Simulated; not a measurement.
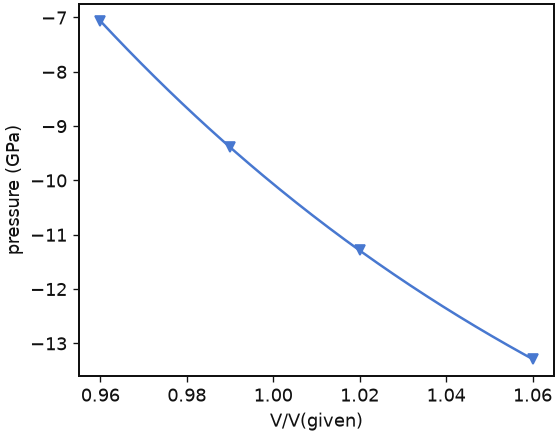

The picture above shows the pressure against V/V(given) for Cu₂Se, space group F-43m (No. 216).

Starting cell:
```
Cu Se
1.0
     0.00000    2.92000    2.92000
     2.92000    0.00000    2.92000
     2.92000    2.92000    0.00000
Cu Se
2 1
Direct
  0.75000 0.75000 0.75000
  0.50000 0.50000 0.50000
  0.00000 0.00000 0.00000
```

Method: periodic Kohn-Sham DFT of a crystal at fixed atoms, scaled to the stated factor times the given cell; pressure positive in compression. Level: LDA.

- method: all-electron PAW
- relativity: scalar
- k mesh: 12×12×12
- occupations: Fermi–Dirac
- smearing width: 0.05 eV
- nucleus: Gaussian

V(given) is 16.60 Å³/atom.

Read off the course of the pressure.

Answer. It falls from −7.065 GPa at V/V(given) 0.96 to −13.290 GPa at 1.06.

Caveats: the volumes run don't bracket the minimum of the energy, so any equilibrium value is extrapolated.

Run times: 4 timed runs behind this (inputs of 3 atoms) needed 28 to 30 s of wall time each, on one thread of Arm Neoverse V1. The hosts were shared, and the program was a development build.
